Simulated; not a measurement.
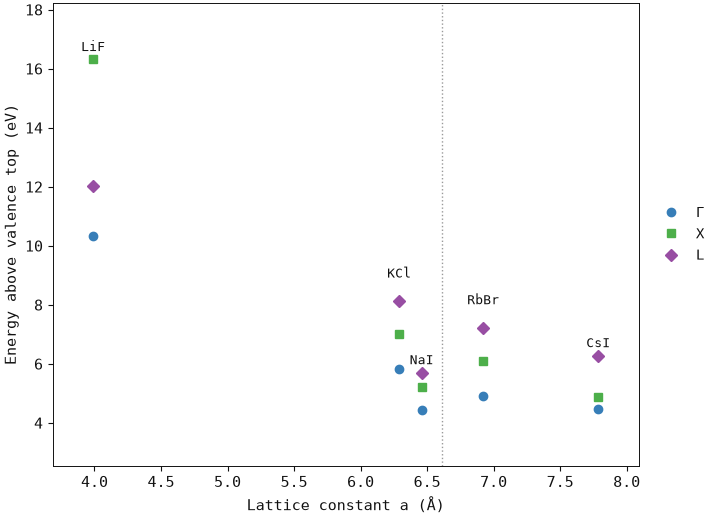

Lowest conduction level at each named k point, counted from the valence-band top at Γ, for six rocksalt crystals against the lattice constant, each in a cell relaxed with r2SCAN. All by the program with r2SCAN, without spin-orbit coupling, no moments; potentials: built-in PAW set.

```
compound  a (Å)    k mesh  Γ (eV)  X (eV)  L (eV)
     LiF  3.990  10×10×10   10.33   16.31   12.01
     KCl  6.290     8×8×8    5.83    7.02    8.12
     NaI  6.459     8×8×8    4.45    5.22    5.70
    RbBr  6.922     6×6×6    4.89    6.09    7.22
     CsI  7.786     6×6×6    4.48    4.86    6.28
```

**RbCl (a = 6.611 Å, dotted line) is left out. Estimate its value at Γ.**

A straight line through the other values at Γ gives 5.46 eV. The run gives 5.56 eV at Γ, 6.67 eV at X and 8.17 eV at L, so the line is within 0.09 eV, though it misses the compounds that it was fitted to by up to 1.27 eV.

**With the valence top at Γ, which of these have their lowest conduction level there too?**

LiF, KCl, NaI, RbCl, RbBr and CsI (direct among these points).

The PAW data sets were made with another functional. LDA, GGA and most meta-GGA functionals understate gaps. Spin-orbit coupling is left out, which matters for Cs, I and Br. The usual form of CsI is CsCl-type.

Run times: 6 timed runs behind this (r2SCAN single point; inputs of 2 atoms) needed 0.77 to 4 s of wall time each (median 1.3 s), on 2 to 4 threads of various AMD EPYC, Arm Neoverse and Intel Xeon processors (where recorded). Some hosts were shared with other jobs. The program was a development build.
